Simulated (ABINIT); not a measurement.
Input of the run:

```
ndtset 2

pp_dirpath "./"
pseudos "Pd.GGA_PBE-JTH.xml, Mn.GGA_PBE-JTH.xml"

acell 3.11012508 3.11012508 3.11012508 Angstrom
rprim
     1.0000000000     0.0000000000     0.0000000000
     0.0000000000     1.0000000000     0.0000000000
     0.0000000000     0.0000000000     1.0000000000
ntypat 2
znucl 46 25
natom 2
typat 1 2
xred
     0.5000000000     0.5000000000     0.5000000000
     0.0000000000     0.0000000000     0.0000000000

ecut 31.0
pawecutdg 53.0
pawxcdev 0

ixc 14

occopt 3
tsmear 0.00183747

nsppol 2
spinat
     0.0000000000     0.0000000000     0.0000000000
     0.0000000000     0.0000000000     4.0000000000

nstep 100

iomode 3
prtwf 0
prteig 0
prtebands 0
prtden1 1
prtvha1 1
prtvclmb1 1
prtpot1 1

kptopt1 1
ngkpt1 7 7 7
nshiftk1 1
shiftk1 0.0 0.0 0.0
nband1 22
tolvrs1 1.0e-9

iscf2 -2
getden2 1
nband2 28
nbdbuf2 4
tolwfr2 1.0e-11
kptopt2 -5
ndivsm2 6
prteig2 1
prtvol2 -3
kptbounds2
     0.0000000000     0.0000000000     0.0000000000
     0.0000000000     0.5000000000     0.0000000000
     0.5000000000     0.5000000000     0.0000000000
     0.0000000000     0.0000000000     0.0000000000
     0.5000000000     0.5000000000     0.5000000000
     0.0000000000     0.5000000000     0.0000000000
```

System: CsCl-type MnPd, space group Pm-3m, 2 atoms in the cell.

Level of theory: revPBE, JTH PAW PBE v2.0, collinear spin, ferromagnetic start, no spin-orbit coupling, 7×7×7 k mesh, 844 eV cutoff, Fermi-Dirac smearing of 0.05 eV; code ABINIT 10.8.3 (patched build).

What does the calculation give for the electronic structure? The path is Γ–X–M–Γ–R–X.

A metal: bands cross the Fermi level along this path. Bands cross the Fermi level on every line of the path. At X the nearest levels lie 0.13 eV below and 0.08 eV above the Fermi level.

The run ends ferromagnetic, with 4.53 μB a cell. The PAW data sets were made with another functional. The magnetic state is the one that this start led to; another may lie lower. The k mesh is thin for a metal, so its Fermi level is uncertain by some hundredths of an eV. The cell is at 5 GPa in this functional. The cell comes from a database of computed structures, and whether it is the stable form of this composition wasn't checked. Bands are joined in order of energy, so crossings between the computed points show as kinks or gaps.

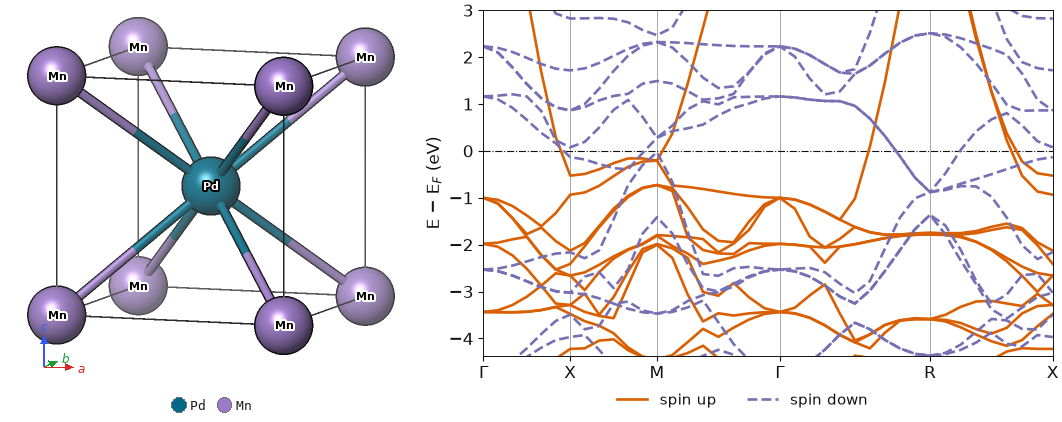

Band structure, beside the structure. Energies are counted from the Fermi level.

Timing: the revPBE band structure behind this (2 atoms in its input) took 3.1 min of wall time on one thread of Arm Neoverse V1. The command was `abinit run.abi > log 2>&1`. The host was shared with other jobs, which can slow a run.
